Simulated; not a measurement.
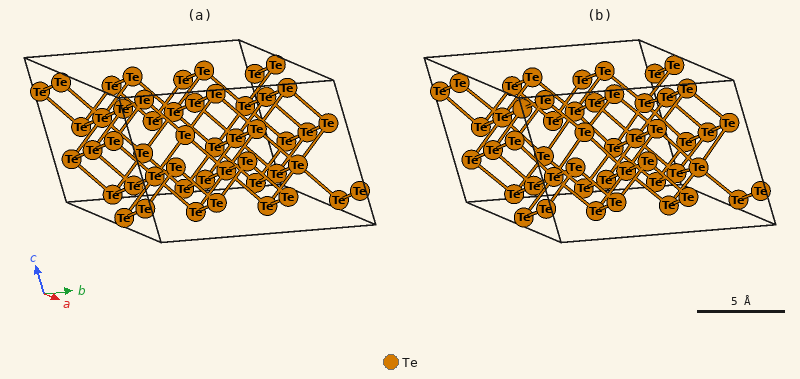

The structure of a defect cell of composition Te before (left) and after (right) a relaxation, at one scale.

The picture is a ball-and-stick view of the conventional cell (2 times the calculation's cell), seen slightly off an axis. Lengths and directions refer to the drawn axes.

Case: Te vacancy after atom 7 has jumped, atoms relaxed.

Theory: DFT PBE, scalar-relativistic, plane waves, PAW. Set-up: plane-wave cutoff 420 eV; k-point mesh 4 × 4 × 4; occupations gaussian; smearing width 0.1 eV; no spin polarisation; atoms relaxed in a fixed cell; force threshold 0.02 eV/Å; at most 50 steps.

### What changed between the two?

The run was cut off at its time limit before it had confirmed the relaxation, so the last structure need not be the relaxed one. The energy falls by 0.193 eV per cell of the calculation in 3 geometry steps. Largest force component: 0.3 eV/Å at the start, 0.035 eV/Å at the end. The largest moves, 0.18 Å, are those of Te atoms. The cell stays as it was. Some distances before and after: Te–Te 3.202 → 3.027 Å, Te–Te 3.202 → 3.356 Å, Te–Te 3.202 → 3.054 Å, Te–Te 3.202 → 3.304 Å. Among the angles between lasting bonds that change: Te–Te–Te 180.0° → 174.2°, Te–Te–Te 180.0° → 175.5°, Te–Te–Te 90.1° → 86.2°.

Cost: the PBE relaxation behind this (20 atoms in its input) was stopped at its time limit after 6.6 min of wall time on 4 threads of Arm Neoverse V1, with a peak memory of 3.9 GiB. Command: `dft run input.yaml --threads 4 --pin off --max-ram 9216MiB --backend cpu --events-out ev --progress --plain --runs-dir out`. The host was shared with other jobs. The program was a development build.
